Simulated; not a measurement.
System: TaO2, space group P4_2/mnm (No. 136), 6 atoms in the cell.

```xyz
6
Lattice="4.9685 0.0000 0.0000 0.0000 4.9685 0.0000 0.0000 0.0000 2.8457" Properties=species:S:1:pos:R:3 pbc="T T T"
Ta    0.0000    0.0000    1.4229
Ta    2.4842    2.4842    0.0000
O     3.5553    1.4132    1.4229
O     1.4132    3.5553    1.4229
O     1.0711    1.0711    0.0000
O     3.8974    3.8974    0.0000
```

Method: DFT r2SCAN, scalar-relativistic, plane waves, PAW, no spin polarisation, 8×8×12 k mesh, 500 eV cutoff, Gaussian smearing of 0.1 eV.

What will the band structure and density of states look like? The path is Γ–X–M–Γ–Z–R–A–Z|X–R|M–A.

A metal: 2 bands cross the Fermi level along this path. At R the nearest levels lie 0.47 eV below and 2.29 eV above the Fermi level. The density of states at the Fermi level isn't well fixed here: it changes fast, and within 0.3 eV it runs from 1.2 to 3 per eV and cell. By projected weight, the states within 0.3 eV of the Fermi level are Ta 5d (85 %) and O 2p (15 %).

Spin-orbit coupling is left out, which matters for Ta.

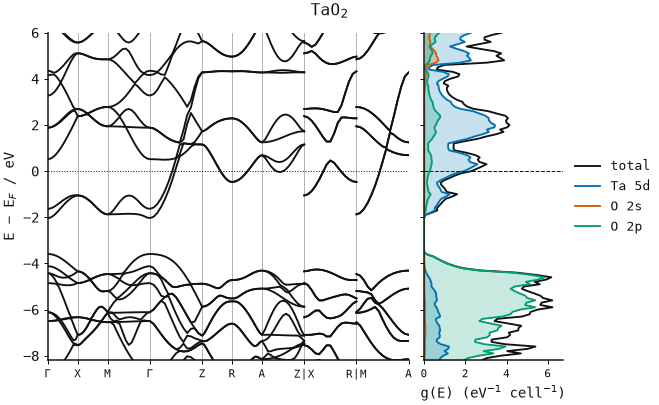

Band structure and density of states. Energies are counted from the Fermi level. The partial curves are projected on Löwdin-orthogonalised atomic shells.

Timing: a run of the r2SCAN single point behind this (6 atoms in its input) took 4.7 min of wall time on one thread of AMD EPYC 7R43 (Zen 3), with a peak memory of 0.94 GiB. Command: `dft run input.yaml --threads 1 --pin off --max-ram 2560MiB --backend cpu --events-out ev --progress --plain --runs-dir out`. The host was shared with other jobs. The program was a development build.
